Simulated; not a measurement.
## Geometry relaxation, with input and output: CuNi₉Si₅ (part 2 of 3)

The same run, continued: CuNi₉Si₅ (slab, 15 atoms in the cell); DFT PBEsol, scalar-relativistic, plane waves, PAW, no spin polarisation; cutoff 420 eV, 9×9×1 k-mesh, Gaussian smearing of 0.1 eV. The structure derives from an entry of the Crystallography Open Database. The input holds or restrains some coordinates. Forces given for the steps count only the free coordinates. It belongs to a series of runs on one base structure; here: Cu put at a bridge Si-Ni site.

Geometry of the input (Å; fractional positions):
```
3.8685  0.0000  0.0000
-1.9342  3.3502  0.0000
0.0000  0.0000  28.8340
Si 0.6667  0.3333  0.2948
Ni 0.3333  0.6667  0.2948
Ni 0.0000  0.0000  0.3374
Si 0.3333  0.6667  0.3801
Ni 0.6667  0.3333  0.3801
Ni 0.0000  0.0000  0.4227
Si 0.6667  0.3333  0.4644
Ni 0.3333  0.6667  0.4659
Ni 0.0000  0.0000  0.5096
Si 0.3333  0.6667  0.5506
Ni 0.6667  0.3333  0.5493
Ni 0.0000  0.0000  0.5981
Si 0.6667  0.3333  0.6296
Ni 0.3333  0.6667  0.6333
Cu 0.0000  0.5000  0.7138
```

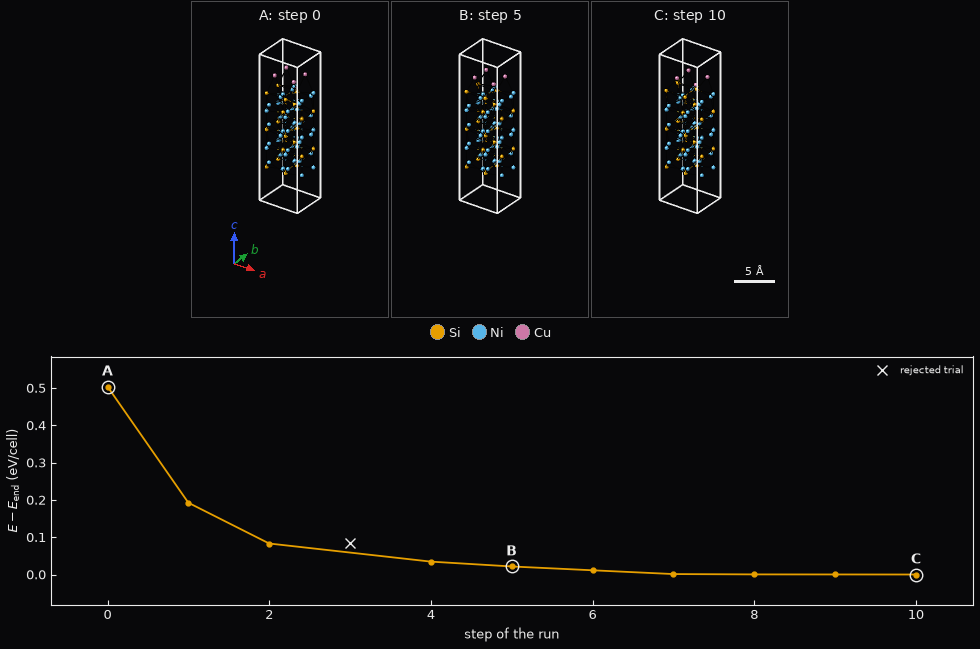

Fig. 1: Frames of the restrained relaxation (ball-and-stick view of the 2 × 2 repeat of the cell, with the vacuum cut short (origin shifted), seen slightly off an axis) above the curves, on which the letters mark them (the first geometry is step 0 here and step 1 in the log).

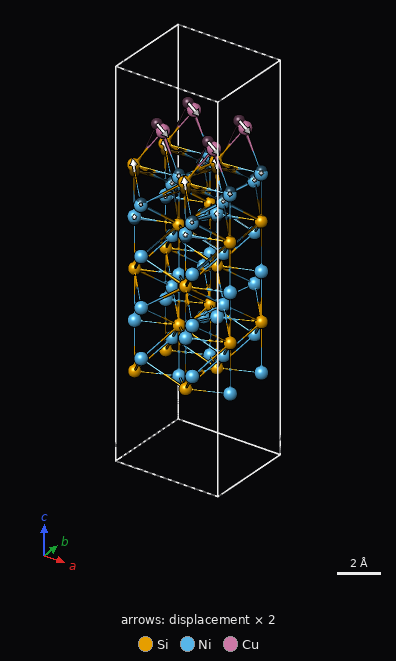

Fig. 2: Start (faint) and end (solid) with the displacements as white arrows, magnified 2 times (ball-and-stick view of the 2 × 2 repeat of the cell, with the vacuum cut short (origin shifted), seen slightly off an axis). After 10 geometry steps the energy has fallen by 0.504 eV per cell of the calculation. The largest force component goes from 1.4 to 0.0013 eV/Å. The line search rejected the trial step at point 3 (counted from 0) and went back. Cu15 moves most: 0.44 Å. Largest moves by element: Cu 0.44 Å, Si 0.34 Å, Ni 0.14 Å. The cell stays as it was. Among the contacts that change: Si13–Cu15 2.673 → 2.309 Å, Ni14–Cu15 2.575 → 2.281 Å, Ni12–Si13 2.411 → 2.621 Å, Ni11–Si13 2.313 → 2.510 Å. Among the angles that change: Si13–Ni14–Cu15 105.1° → 91.0°, Si10–Ni14–Si13 87.2° → 99.3°, Si13–Ni12–Si13 106.7° → 95.1°. (Atoms are counted from 1 in the order of the input.)

```
WARN: The output density's exchange-correlation potential varies sharply where the density is thin. Do not read a vacuum level from v_tot or v_xc, or from such a field of the output density. On a cell that repeats whose density bears no net charge and no dipole along the vacuum's axis use v_es (v_loc + v_h of the components); under efield.dipole_correction with no amplitude use v_es + v_field, which holds any external_charges[].barrier, or the levels of the report's work_function block, which leave it out; under a non-zero efield.amplitude the vacuum is tilted and has no level; on a cell that repeats and bears such a dipole with no correction it is tilted too, and efield.dipole_correction with no amplitude gives each side of its ramp a level where efield: is served; in a cell that repeats whose density bears a net charge (total_charge, or a fill off its count) it is curved and has none; of a slab under crystal.periodic whose density bears no net charge use v_es, which has a level on each side, short of where the two are joined; of another it falls or rises all the way out and has none; of a slab beside external_charges read slab_vacuum_level instead, which it has where they leave it neutral. The grid or the basis barely resolves most such structure, and the values can differ between equally converged runs; as a rule a tighter scf.convergence.dr2_threshold does not remove it. Where the density itself ripples (under the LDA too) a higher basis.ecutwfc lessens it. The files hold the spikes' plane waves up to the density's cutoff. Files: v_tot_of_output_density and the like, and their columns of v_z.tsv (output.write_potential); v_xc_of_output_density and the like, and their columns of v_comp_z.tsv (output.write_potential_components). Measured: with its Gaussian average of σ = 0.25 Å subtracted twice, the exchange-correlation potential is over 0.1 eV at 12 of the grid points where the equally averaged density (valence and model cores) is under 1e-3 e/Å³, and 0.125 eV at the most among them, at an averaged density of 6.7e-9 e/Å³. The input density's (outcome.potential() and, of a run that writes arrays, v_tot and v_xc) is over 0.1 eV, so measured, at 1597 points of its own thin density, 0.236 eV at the most. See output.write_potential in the manual, Limitations
SCF converged after 7 iterations
Free energy (F): -61944.774163 eV
Harris-Foulkes:  -61944.774163 eV  (|F-HF|=1.57e-7)
Internal energy: -61944.725058 eV  (E = F + TS)
E sigma→0 (E₀):  -61944.749610 eV
Entropy (-TS):   -0.049105 eV (-3.274 meV/atom)
Fermi energy:    5.056220 eV
Dipole field:    D = 0.026859 V/Å  (p = 0.055467 e·Å, saw-weighted, corrected)
Work function:   Φ+ = 3.9243 eV   Φ− = 4.6987 eV
Levels:          The Fermi level and band energies are counted from a zero that moves with the ramp; work functions are not
--- Per-component energies (eV) ---
  E_band       = -5300.333455
  E_kinetic    = 3086.373406
  E_local      = -469205.825932  (includes V_loc(G=0)·N_el)
  E_nonlocal   = 6269.748381
  E_hartree    = 230558.247108
  E_xc         = -1132.363621
  E_vxc        = -1346.239481  (∫ρ·V_xc dr)
  E_paw        = -18501.970930  (= ΣΔE_a)
  E_vpaw       = -5223.453691  (= ΣTr[D̂ρ^β])
  E_aug_tail   = 0.004658  (compensation charges beyond the density's cutoff)
  E_efield     = 0.000745  (sawtooth field / dipole correction)
  E_vefield    = 2.588737  (∫n·V_field dr)
  E_ewald      = 186978.921522
  E_core_change = 2.139605  (= ΣΔE_core)
  E_smearing   = -0.049105  (= −TS)
  E_closure    = -0.000000  (closes the sum)
  Σ components = -61944.774163   (vs F -61944.774163, Δ=0.00e0)
--- Forces (eV/Å), atoms counted from 1 ---
  atom   1  Si     0.00149109     0.00086088     0.75794869
  atom   2  Ni    -0.00254971    -0.00147208     0.64265629
  atom   3  Ni     0.00133628     0.00077150    -1.15854820
  atom   4  Si    -0.00167329    -0.00096607    -0.24186250
  atom   5  Ni    -0.00121202    -0.00069976    -0.06353465
  atom   6  Ni     0.00231787     0.00133822     0.06234680
  atom   7  Si     0.00035202     0.00020324    -0.00112008
  atom   8  Ni     0.00002131     0.00001230    -0.00014162
  atom   9  Ni     0.00004454     0.00002571     0.00111061
  atom  10  Si     0.00004700     0.00002713     0.00127318
  atom  11  Ni     0.00045059     0.00026015    -0.00108746
  atom  12  Ni    -0.00000586    -0.00000338     0.00021753
  atom  13  Si     0.00053124     0.00030671     0.00073097
  atom  14  Ni    -0.00035707    -0.00020616     0.00022589
  atom  15  Cu    -0.00077823    -0.00044931    -0.00019440
  max |Σ_I F_I| component: 2.10e-5 eV/Å
--- Band table (eV; the first three rows and the last of 25) ---
  k-point 0: bands = ["-106.5115", "-98.2465", "-98.2375", "-98.1733", "-97.9864", "-97.9766", "-97.9575", "-97.9410", "-97.8822", "-97.7006", "-64.2117", "-64.0519", "-63.9354", "-58.8593", "-58.8585", "-58.8493", "-58.8476", "-58.7852", "-58.7770", "-58.7233", "-58.7208", "-58.6588", "-58.6173", "-58.6172", "-58.6001", "-58.5699", "-58.5349", "-58.5304", "-58.5266", "-58.5264", "-58.5259", "-58.4957", "-58.4814", "-58.4421", "-58.4411", "-58.4110", "-58.2981", "-58.2889", "-58.2795", "-58.1806", "-7.4966", "-6.7100", "-5.5938", "-4.3644", "-3.3680", "-0.8262", "-0.0653", "-0.0653", "0.1635", "0.1643", "0.2145", "0.5533", "0.5553", "0.7482", "0.9732", "0.9923", "1.1447", "1.2136", "1.2756", "1.5179", "1.5922", "1.7221", "1.7371", "1.7644", "1.7841", "1.7847", "1.8484", "1.8749", "2.4429", "2.6989", "2.7119", "2.9714", "2.9872", "3.0738", "3.1225", "3.1404", "3.2921", "3.4054", "3.4086", "3.4344", "3.5776", "3.5814", "3.6746", "3.6912", "3.6919", "3.7280", "3.7285", "3.7634", "3.7688", "4.0113", "4.0244", "4.0853", "4.1058", "4.3209", "4.3245", "4.5062", "4.9964", "5.6755", "7.0208", "7.6335", "7.9388", "7.9761", "7.9825", "8.0746", "8.0766", "8.0784", "8.2442", "8.2467", "8.4589", "8.4679", "8.6065", "8.8184", "8.8521", "8.8936", "8.9042", "8.9708", "9.1947", "9.2223", "9.4020", "9.9739", "10.0364"]
  k-point 1: bands = ["-106.5115", "-98.2465", "-98.2375", "-98.1733", "-97.9863", "-97.9765", "-97.9575", "-97.9412", "-97.8822", "-97.7007", "-64.2117", "-64.0519", "-63.9354", "-58.8595", "-58.8587", "-58.8494", "-58.8477", "-58.7854", "-58.7772", "-58.7238", "-58.7210", "-58.6592", "-58.6175", "-58.6174", "-58.6001", "-58.5700", "-58.5344", "-58.5302", "-58.5269", "-58.5262", "-58.5256", "-58.4954", "-58.4819", "-58.4420", "-58.4409", "-58.4110", "-58.2979", "-58.2887", "-58.2792", "-58.1803", "-7.3363", "-6.5550", "-5.4484", "-4.2415", "-3.3047", "-0.7978", "-0.2832", "0.0095", "0.0158", "0.2383", "0.3105", "0.4359", "0.6221", "0.7572", "0.8971", "0.9781", "1.0421", "1.2628", "1.3700", "1.5535", "1.5934", "1.6647", "1.7503", "1.7756", "1.8074", "1.8244", "1.8831", "1.9026", "2.4634", "2.6519", "2.7237", "2.9456", "2.9823", "3.0701", "3.0910", "3.1363", "3.2768", "3.3088", "3.3421", "3.3740", "3.5165", "3.5362", "3.5828", "3.5980", "3.6952", "3.7006", "3.7329", "3.7594", "3.7856", "3.9314", "3.9855", "4.0607", "4.0845", "4.2493", "4.3106", "4.5542", "5.0089", "5.7414", "6.2737", "6.6110", "6.6618", "7.0133", "7.1237", "7.1933", "7.5833", "7.7900", "7.8340", "8.1997", "8.4519", "8.5005", "8.7481", "8.8715", "8.9588", "9.1399", "9.4235", "9.6560", "9.7029", "9.8880", "9.9529", "10.1308", "10.2388"]
  k-point 2: bands = ["-106.5115", "-98.2464", "-98.2374", "-98.1732", "-97.9862", "-97.9763", "-97.9576", "-97.9415", "-97.8822", "-97.7009", "-64.2117", "-64.0520", "-63.9354", "-58.8600", "-58.8592", "-58.8497", "-58.8480", "-58.7857", "-58.7775", "-58.7250", "-58.7216", "-58.6602", "-58.6182", "-58.6177", "-58.6001", "-58.5702", "-58.5334", "-58.5297", "-58.5276", "-58.5254", "-58.5251", "-58.4946", "-58.4832", "-58.4417", "-58.4406", "-58.4110", "-58.2976", "-58.2883", "-58.2785", "-58.1796", "-6.8651", "-6.1012", "-5.0277", "-3.8995", "-3.1738", "-0.8926", "-0.7624", "-0.2323", "-0.1617", "0.2484", "0.3984", "0.4481", "0.5969", "0.8038", "0.8363", "0.9572", "1.1691", "1.2820", "1.4570", "1.5516", "1.6283", "1.6896", "1.7924", "1.8254", "1.8931", "1.9144", "1.9697", "2.0218", "2.4894", "2.5792", "2.7080", "2.8630", "2.9303", "2.9786", "3.0045", "3.0858", "3.1449", "3.1718", "3.2165", "3.2589", "3.2733", "3.4311", "3.4547", "3.4833", "3.5915", "3.6187", "3.6655", "3.7249", "3.7620", "3.8663", "3.8725", "3.9862", "4.0003", "4.1243", "4.2607", "4.6218", "4.8761", "5.0451", "5.2160", "5.4828", "5.6220", "5.9619", "6.0858", "6.2584", "6.9219", "7.2413", "7.5124", "7.9358", "7.9748", "8.2656", "8.5542", "8.7614", "8.8531", "9.4854", "9.5706", "10.0492", "10.0899", "10.6514", "10.7683", "11.0457", "11.3330"]
  k-point 24: bands = ["-106.5115", "-98.2462", "-98.2373", "-98.1731", "-97.9860", "-97.9757", "-97.9577", "-97.9421", "-97.8824", "-97.7012", "-64.2117", "-64.0521", "-63.9354", "-58.8611", "-58.8600", "-58.8504", "-58.8486", "-58.7863", "-58.7784", "-58.7270", "-58.7233", "-58.6623", "-58.6200", "-58.6176", "-58.6018", "-58.5699", "-58.5346", "-58.5293", "-58.5258", "-58.5240", "-58.5230", "-58.4933", "-58.4834", "-58.4408", "-58.4401", "-58.4109", "-58.2985", "-58.2874", "-58.2770", "-58.1778", "-4.8633", "-4.3224", "-4.1670", "-3.3830", "-3.3518", "-2.0108", "-1.8485", "-1.3982", "-0.7323", "0.0937", "0.2080", "0.3709", "0.8023", "0.8687", "0.9957", "1.3097", "1.4109", "1.4850", "1.5880", "1.7418", "1.7676", "1.8854", "1.9046", "1.9795", "2.0093", "2.0792", "2.2039", "2.2597", "2.3979", "2.4652", "2.5155", "2.6027", "2.6508", "2.6819", "2.7157", "2.7511", "2.7987", "2.8804", "2.9630", "3.1213", "3.1452", "3.1751", "3.2484", "3.2979", "3.3223", "3.4226", "3.4781", "3.4960", "3.6303", "3.6731", "3.7155", "3.7324", "3.7766", "3.8291", "3.8558", "3.9237", "4.0165", "4.1705", "4.2686", "4.4464", "4.7257", "4.8010", "5.1057", "5.5371", "5.7292", "6.4635", "7.1024", "7.3290", "7.6509", "8.3537", "8.6558", "8.9607", "9.2183", "9.6623", "9.8881", "10.2560", "10.4947", "11.0092", "11.5845", "11.6709", "11.9376"]
--- Relaxed structure (11 steps of the walk, 10 accepted, 0 SCFs on fresh bases) ---
  F+E_penalty+E_count = -61944.77416271 eV   max|allowed force component| = 1.273e-3 eV/Å
  atoms:
    - { symbol: Si, position: [0.6666666667, 0.3333333333499999, 0.2947911733] }
    - { symbol: Ni, position: [0.33333333330000003, 0.6666666666500001, 0.2947911733] }
    - { symbol: Ni, position: [0.0, 0.0, 0.3374230514] }
    - { symbol: Si, position: [0.33333333330000003, 0.6666666666500001, 0.3800549295] }
    - { symbol: Ni, position: [0.6666666667, 0.3333333333499999, 0.3800549295] }
    - { symbol: Ni, position: [0.0, 0.0, 0.4226868074] }
    - { symbol: Si, position: [0.6662717278304315, 0.33313586391521577, 0.46698916085647724] }
    - { symbol: Ni, position: [0.3331447036696419, 0.6665723518348209, 0.4646062358271796] }
    - { symbol: Ni, position: [-0.001267665670781948, -0.0006338328353909745, 0.508633220473517] }
    - { symbol: Si, position: [0.3295591603936127, 0.6647795801968064, 0.5486982653655479] }
    - { symbol: Ni, position: [0.6628468980053046, 0.3314234490026523, 0.5541397859349356] }
    - { symbol: Ni, position: [-0.005353638753565371, -0.002676819376782687, 0.5945950510466101] }
    - { symbol: Si, position: [0.6511446884907496, 0.32557234424537473, 0.6411710005162115] }
    - { symbol: Ni, position: [0.33088614792574217, 0.665443073962871, 0.62866586129878] }
    - { symbol: Cu, position: [0.0918874063918749, 0.5459437031959374, 0.7027365930790922] }
```

**Trajectory as extended XYZ (Å, eV, eV/Å), 11 frames, from step=1 to step=11**
```
15
Lattice="3.8685 0.0000 0.0000 -1.9342 3.3502 0.0000 0.0000 0.0000 28.8340" Properties=species:S:1:pos:R:3:forces:R:3 step=1 energy=-61944.27024
Si    1.9342    1.1167    8.5000   -0.0002  -0.0001   0.6942
Ni    0.0000    2.2335    8.5000   -0.0021  -0.0012   0.6500
Ni    0.0000    0.0000    9.7292    0.0036   0.0021  -1.1994
Si    0.0000    2.2335   10.9585   -0.0010  -0.0006  -0.2376
Ni    1.9342    1.1167   10.9585   -0.0008  -0.0005  -0.1361
Ni    0.0000    0.0000   12.1877    0.0040   0.0023   0.2567
Si    1.9342    1.1167   13.3895   -0.0001   0.0000   0.0291
Ni    0.0000    2.2335   13.4350    0.0067   0.0039  -0.0511
Ni    0.0000    0.0000   14.6939    0.0093   0.0053  -0.2184
Si    0.0000    2.2335   15.8763    0.0133   0.0077   0.1180
Ni    1.9342    1.1167   15.8391   -0.0102  -0.0059   0.0724
Ni    0.0000    0.0000   17.2443   -0.0582  -0.0336  -0.8519
Si    1.9342    1.1167   18.1526    0.1589   0.0918   1.3778
Ni    0.0000    2.2335   18.2608   -0.0639  -0.0369   0.8423
Cu   -0.9671    1.6751   20.5808   -0.0593  -0.0343  -1.3462
15
Lattice="3.8685 0.0000 0.0000 -1.9342 3.3502 0.0000 0.0000 0.0000 28.8340" Properties=species:S:1:pos:R:3:forces:R:3 step=2 energy=-61944.58172
Si    1.9342    1.1167    8.5000    0.0018   0.0010   0.7021
Ni    0.0000    2.2335    8.5000   -0.0037  -0.0021   0.6467
Ni    0.0000    0.0000    9.7292    0.0032   0.0019  -1.1848
Si    0.0000    2.2335   10.9585   -0.0013  -0.0007  -0.2238
Ni    1.9342    1.1167   10.9585   -0.0005  -0.0003  -0.1342
Ni    0.0000    0.0000   12.1877    0.0083   0.0048   0.2276
Si    1.9353    1.1174   13.3946    0.0007   0.0004   0.0788
Ni    0.0012    2.2342   13.4359    0.0038   0.0022  -0.0529
Ni    0.0021    0.0012   14.6885    0.0087   0.0050  -0.2061
Si    0.0025    2.2349   15.8861    0.0050   0.0029   0.1078
Ni    1.9363    1.1179   15.8570   -0.0068  -0.0039   0.0896
Ni    0.0021    0.0012   17.2254   -0.0389  -0.0225  -0.7090
Si    1.9374    1.1186   18.1941    0.0682   0.0393   1.0624
Ni    0.0065    2.2372   18.2794    0.0563   0.0325   0.4899
Cu   -1.0232    1.6427   20.3930   -0.1047  -0.0605  -0.8948
```

Time and hardware: the PBEsol relaxation behind this (15 atoms in its input) took 4.8 min of wall time on 4 threads of Intel Xeon 6975P-C (Granite Rapids), with a peak memory of 1.9 GiB. Command: `dft run input.yaml --threads 4 --pin off --max-ram 10240MiB --backend cpu --events-out ev --progress --plain --runs-dir out`. The host was shared with other jobs. The program was a development build.
